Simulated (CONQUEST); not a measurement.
**Energy of InP along an even scaling of the cell**

System: InP (F-43m, 4 atoms in the cell).
Method: Kohn-Sham DFT of a periodic cell, PBE, PseudoDojo NC PBE, no spin polarisation (CONQUEST 1.3).

The 7 runs differ only in the geometry, by an even scaling of the cell at fixed fractional positions. The structure derives from an entry of the Crystallography Open Database.

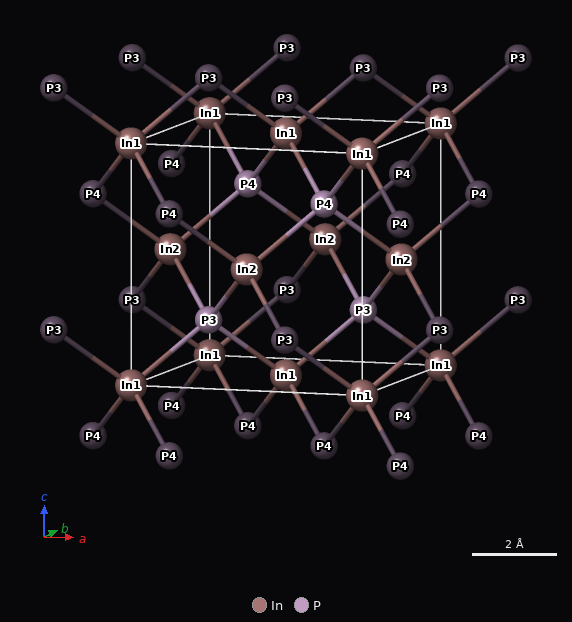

Figure 1. The structure of run 4 (ball-and-stick view of the cell 2 times as large as that of the calculation, set on its symmetry axes, seen slightly off an axis; neighbours outside the cell are drawn fainter; atoms are numbered from 1 in the order of the input).

**Input of run 4**
```
IO.Title InP
IO.Coordinates coords.dat
IO.FractionalAtomicCoords T
IO.Iprint 2
IO.Iprint_init 1
General.NumberOfSpecies 2
General.PseudopotentialType hamann
AtomMove.TypeOfRun static
AtomMove.FullStress T
Grid.PointsAlongX 40
Grid.PointsAlongY 40
Grid.PointsAlongZ 60
DM.SolutionMethod diagon
Diag.MPMesh T
Diag.GammaCentred T
Diag.MPMeshX 7
Diag.MPMeshY 7
Diag.MPMeshZ 5
Diag.kT 0.00183747
minE.SCTolerance 1e-6
SC.MaxIters 100
IO.AtomChargeOutput T
%block ChemicalSpeciesLabel
1 114.820 In
2 30.970 P
%endblock
```

Command:
```bash
Conquest
```

Lattice vectors (Å) and fractional positions of run 4:
```
   4.144353    0.000000    0.000000
   0.000000    4.144353    0.000000
   0.000000    0.000000    5.861000
In  0.000000  0.000000  0.000000
In  0.500000  0.500000  0.500000
P   0.000000  0.500000  0.250000
P   0.500000  0.000000  0.750000
```

Run 5 has the same physical settings and fractional positions; its lattice vectors (Å) are:
```
   4.171800    0.000000    0.000000
   0.000000    4.171800    0.000000
   0.000000    0.000000    5.899816
```

**Results, with one run withheld**

```csv
run,volume per atom (Å³),"free energy per atom, from the lowest run given (meV)",pressure (GPa),gap on the mesh (eV)
1,23.657,77.29,9.42,1.13
2,24.160,51.10,7.30,1.00
3,24.663,31.00,5.51,0.87
4,25.167,16.31,3.85,0.75
5,25.670,?,?,?
6,26.173,1.29,0.98,0.51
7,26.677,0.00,−0.13,0.40
```

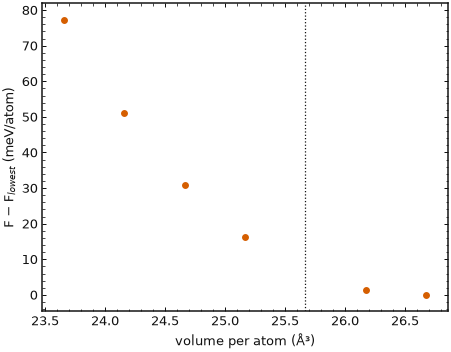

Figure 2. Free energy per atom of the runs given; the dotted line marks run 5.

Fit the runs given and predict run 5.

A cubic polynomial in V^(−2/3) (the Birch–Murnaghan form), fitted to the 6 runs given, misses them by at most 0.01 meV per atom. With x = V^(−2/3) − 0.11682 Å⁻², it reads F = 19.388 + 8507.2 x + 9.3877e+05 x² + 1.7149e+06 x³ (meV per atom). At run 5 it gives 6.58 meV per atom, and the run itself gives 6.52. The slope of the fit gives a pressure −dF/dV of 2.37 GPa there, and the run prints 2.39 GPa. The fit has its minimum at 26.597 Å³ per atom, where V d²F/dV² gives 61.7 GPa: the bulk modulus at this level, since symmetry fixes the shape and the positions. The gap on the mesh goes, without turning, from 1.13 eV in run 1 to 0.40 eV in run 7; run 5 has 0.63 eV. These are gaps of this functional on this mesh, which can miss the band edges; they aren't the measured gap.

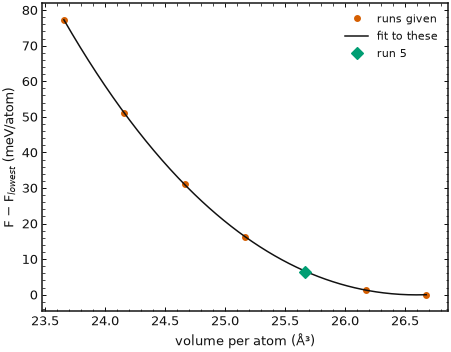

Figure 3. The fit and the withheld run.

**Some lines of the output (run 5)**
```
[...]
          DFT Total Energy                 :      -146.755566326635631 Ha
          Free Energy (E-TS)               :      -146.756375595328592 Ha
          DFT Total Energy                 :      -146.756392350751355 Ha
          Free Energy (E-TS)               :      -146.756409613516865 Ha
          DFT Total Energy                 :      -146.756407157968624 Ha
          Free Energy (E-TS)               :      -146.756408967427632 Ha
          DFT Total Energy                 :      -146.756408242251894 Ha
          Free Energy (E-TS)               :      -146.756409006648823 Ha
          DFT Total Energy                 :      -146.756408193331197 Ha
          Free Energy (E-TS)               :      -146.756409012277828 Ha
          DFT Total Energy                 :      -146.756408203161243 Ha
      | Free Energy as E-TS      =      -146.756409012277828 Ha
      |* DFT total energy        =      -146.756408203161243 Ha
    force: Average pressure:      2.38841361 GPa
```

Notes: With a small basis of atomic orbitals these values can differ much from converged plane-wave results.

Time and hardware: 7 timed runs behind this (PBE equation of state) took 47 to 53 s of wall time each (median 49 s), on one thread of AMD EPYC 9R14 (Zen 4). The hosts were shared with other jobs, which can slow a run.
